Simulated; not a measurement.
System: BN, space group Fmm2 (No. 42).

Structure:
```
CELL_PARAMETERS angstrom
0.00000 4.30647 2.17546
1.25611 0.00000 2.17546
1.25611 4.30647 0.00000
ATOMIC_POSITIONS crystal
B 0.00002 0.00002 0.99998
N 0.66668 0.66668 0.33332
```

Calculation: optical phonons of an insulator on the approach to the zone centre along x, y and z with the field of polar modes, imaginary frequencies are negative; plane waves with PAW datasets. Level: PBE, no spin polarisation.

wave cutoff 420 eV; k mesh 12×12×12; occupations fixed; pressure 0 GPa.

Predict the polar optical modes, transverse and longitudinal, for each direction of approach to the zone centre.

Along x the polar lines lie at 776.4, 1342.3, 1563.7 cm⁻¹; along y the polar lines lie at 800.8, 1342.3, 1342.3 cm⁻¹; along z the polar lines lie at 776.4, 1342.3, 1563.5 cm⁻¹ (lines above 2 % of the strongest).

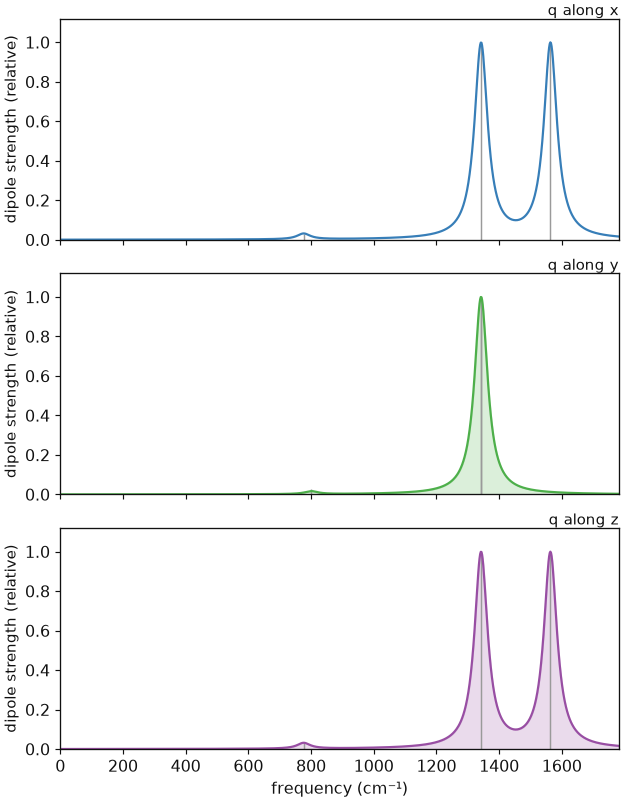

Lines are broadened by Lorentzians of 51 cm⁻¹ full width; each panel is scaled to its strongest line.

Keep in mind: symmetry narrowed by fft grid; weakly bound, no dispersion correction.

Cost: the PBE phonon run behind this needed 65 s (wall time) on one thread of AMD EPYC 9R45 (Zen 5), with a peak memory of 0.89 GiB. Launch command: `dft run input.yaml --threads 1 --pin off --max-ram 3072MiB --backend cpu --events-out ev --progress --plain --runs-dir out`. The host was shared, and the program was a development build.
